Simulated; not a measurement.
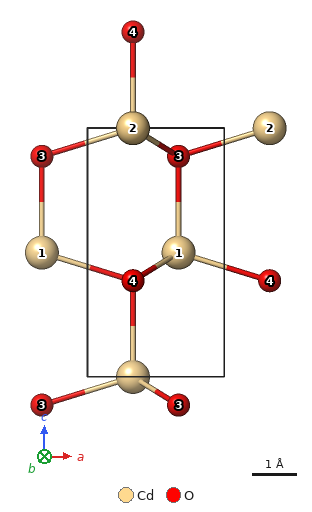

This is the input geometry for a relaxation of crystalline CdO (set up in P6_3mc). A ball-and-stick model of the cell of the calculation, seen along the b axis.

Theory: DFT PBE, scalar-relativistic, plane waves, PAW.

The input:
```yaml
crystal:
  lattice:
    - [3.6347870184, 2.9e-09, 0.0]
    - [-1.8173935117, 3.1478178938, 0.0]
    - [0.0, 0.0, 5.730468945]
  atoms:
    - { symbol: Cd, position: [0.6666666667, 0.3333333333, 0.4990137169] }
    - { symbol: Cd, position: [0.3333333333, 0.6666666667, 0.9990137169] }
    - { symbol: O, position: [0.6666666667, 0.3333333333, 0.8858862631] }
    - { symbol: O, position: [0.3333333333, 0.6666666667, 0.3858862631] }
basis:
  ecutwfc: 420
kpoints:
  mp_grid: { grid: [12, 12, 8] }
hamiltonian:
  xc: pbe
scf:
  occupations: { method: gaussian, width: 0.1 }
output:
  forces: true
  stress: true
  eigenvalues: true
relax:
  adjacent_minimum: "off"
  f_tol: 0.01
  max_steps: 30
  cell: { stress_tol: 0.1, fix: [volume] }
```

Launched with:
```bash
dft run input.yaml --threads 1 --pin off --max-ram 2560MiB --backend cpu --events-out ev --progress --plain --runs-dir out
```

Q: Where does the relaxation end?

A: Over 3 accepted moves (4 points after the start) the energy falls by 0.4 meV per cell of the calculation. Largest force component: 0.0035 eV/Å at the start, 0.0059 eV/Å at the end. The pressure goes from 3.04 to 2.95 GPa. The SCF was repeated once at an unchanged geometry on a basis and grid sized afresh for the cell, which shifted the energy by 0.1 meV per cell of the calculation at most. The largest moves relative to the cell, 0.010 Å, are those of Cd1, Cd2, O3 and O4. Cd1 goes along −c. By element the largest moves are Cd 0.010 Å, O 0.010 Å. The drawn cell changes at constant volume: a = b 3.635 → 3.646 Å (+0.3 %), c 5.730 → 5.694 Å (−0.6 %). Among the contacts that change: Cd1–O3 2.217 → 2.222 Å. The space group stays P6_3mc (No. 186). The run took 78 s on 1 thread of Arm Neoverse V2, with other jobs on the host, peak memory 0.41 GiB.

History of the run:

```csv
step,"E − E(0), meV/atom","largest force component, eV/Å","pressure, GPa",note
0,0.00,0.0035,3.04,
1,-0.04,0.0104,3.02,
2,-0.08,0.0137,2.98,
3,-0.09,0.0058,2.95,
4,-0.11,0.0059,2.95,"same geometry, new basis"
```
